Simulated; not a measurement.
System: WSe₂, space group P-3m1 (No. 164).

Starting cell:
```yaml
crystal:
  lattice:
    - [3.32068, 0.00000, 0.00000]
    - [-1.66034, 2.87579, 0.00000]
    - [0.00000, 0.00000, 38.77011]
  atoms:
    - { symbol: W, position: [0.66667, 0.33333, 0.90171] }
    - { symbol: W, position: [0.66667, 0.33333, 0.29464] }
    - { symbol: W, position: [0.33333, 0.66667, 0.70536] }
    - { symbol: W, position: [0.33333, 0.66667, 0.09829] }
    - { symbol: Se, position: [0.33333, 0.66667, 0.94500] }
    - { symbol: Se, position: [0.33333, 0.66667, 0.33792] }
    - { symbol: Se, position: [0.66667, 0.33333, 0.74865] }
    - { symbol: Se, position: [0.66667, 0.33333, 0.14158] }
    - { symbol: Se, position: [0.33333, 0.66667, 0.85842] }
    - { symbol: Se, position: [0.33333, 0.66667, 0.25135] }
    - { symbol: Se, position: [0.66667, 0.33333, 0.66208] }
    - { symbol: Se, position: [0.66667, 0.33333, 0.05500] }
```

Computed with an electronic-structure code: one atom of a crystal moved along a line, all else fixed, by plane-wave density functional theory with PAW datasets, free energies less that of the undisturbed cell; scalar-relativistic. Level: PBE, no spin polarisation.

```csv
setting,value
wave cutoff,420 eV
k mesh,12×12×1
occupations,Gaussian
smearing width,0.05 eV
k shift,"(0, 0, 0) (mesh steps)"
start,relaxed
moved atom,2
direction,"(0.5774, 0.5774, 0.5774) (Cartesian unit vector)"
```

Predict the energy change and force along the direction (sum over moved atoms) against displacement. The displacement takes the values −0.4500, −0.3375, −0.2250, 0.0000, 0.1125, 0.3375, 0.4500 Å.

The energy rises on both sides of the starting structure, which is therefore the lowest of these points. The energy change is 2.12 eV/cell at displacement −0.4500 Å and 2.36 eV/cell at 0.4500 Å; the lowest computed point is at displacement 0.0000 Å (0.00 eV/cell). The force along the direction (sum over moved atoms) falls from 9.3 eV/Å at displacement −0.4500 Å to −11.6 eV/Å at 0.4500 Å, and changes sign near 0.00 Å. The harmonic force constant k (E = k x²/2 near the start) is 21.2 eV/Å².

```
displacement (Å)  energy change (eV/cell)  force along the direction (sum over moved atoms) (eV/Å)
         -0.4500                     2.12                                                      9.3
         -0.3375                     1.20                                                      7.1
         -0.2250                     0.53                                                      4.7
          0.0000                     0.00                                                      0.0
          0.1125                     0.14                                                     -2.4
          0.3375                     1.27                                                     -7.9
          0.4500                     2.36                                                    -11.6
```

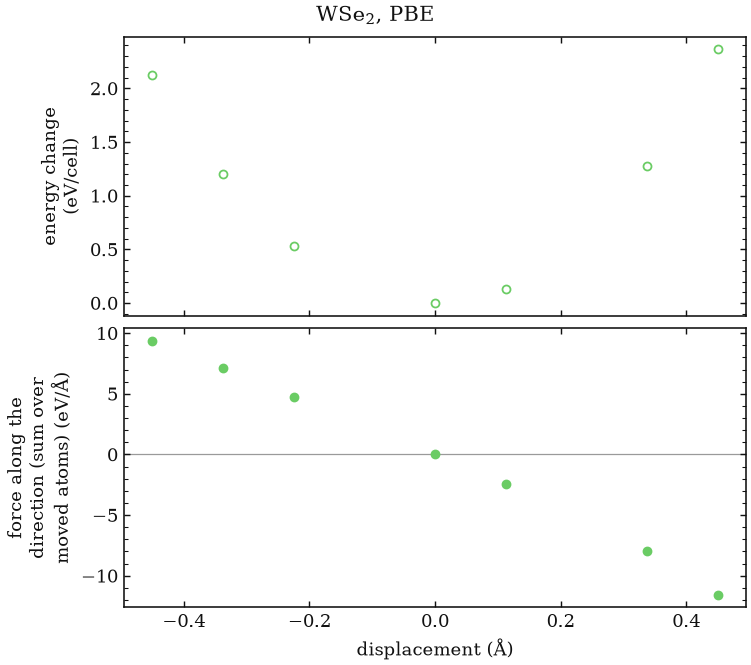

Cost: 7 of the runs behind this (PBE single point; inputs of 12 atoms) took 38 s to 2.3 min of wall time each (median 2.1 min), on 4 threads of Intel Xeon at 2.5 GHz (Skylake/Cascade Lake). Launch command: `dft run input.yaml --threads 4 --pin off --max-ram 9216MiB --backend cpu --events-out ev --progress --plain --runs-dir out`. The hosts were shared, and the program was a development build.
